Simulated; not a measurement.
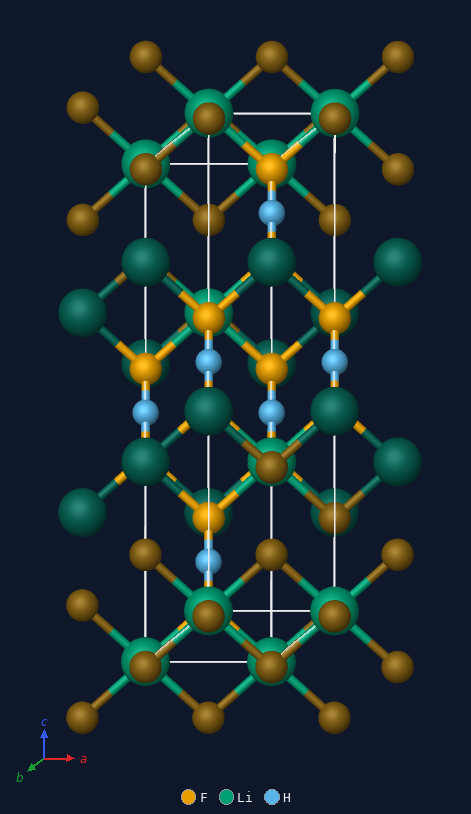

Crystal structure, ball-and-stick style, seen from a general direction. The drawn cell (a repeat of the simulation cell) is drawn as a box. Every bond is drawn to its end, so some atoms lie outside the box, in fainter colours.

LiHF2, a = 2.86 Å, b = 2.86 Å, c = 12.74 Å, α = 90.00°, β = 89.96°, γ = 120.00°.

Calculation details: DFT, PBE, plane waves, PAW; a basis cut at 420 eV, k-points about 0.27 Å⁻¹ apart, Fermi-Dirac smearing of 0.02 eV, no spin polarisation.

> What does the calculation say: metal or gapped?

An insulator at this level, with a gap of 8.88 eV, indirect; the smallest direct gap is 9.10 eV.

> Give the pressure and its sign.

The computed pressure is 11.9 GPa (compressed: it would expand). The stress isn't hydrostatic: its largest component is 16.4 GPa in size.

Starting structure: a structure listed in the Materials Project. The cell was then strained or its atoms displaced on purpose. It was run through an electronic-structure code as a DFT input.

At this level of theory the run's own cell isn't at rest (compressed, at 12 GPa), so its distances can differ from those at equilibrium, the more so the softer the solid.

Cost: the PBE single point behind this (4 atoms in its input) took 1.5 s of wall time on 4 threads of Intel Xeon Platinum 8375C (Ice Lake), with a peak memory of 0.41 GiB. The command was `dft run input.yaml --threads 4 --pin off --max-ram 4608MiB --backend cpu --events-out ev --progress --plain --runs-dir out`. The host was shared, so the time is rough. The program was a development build.
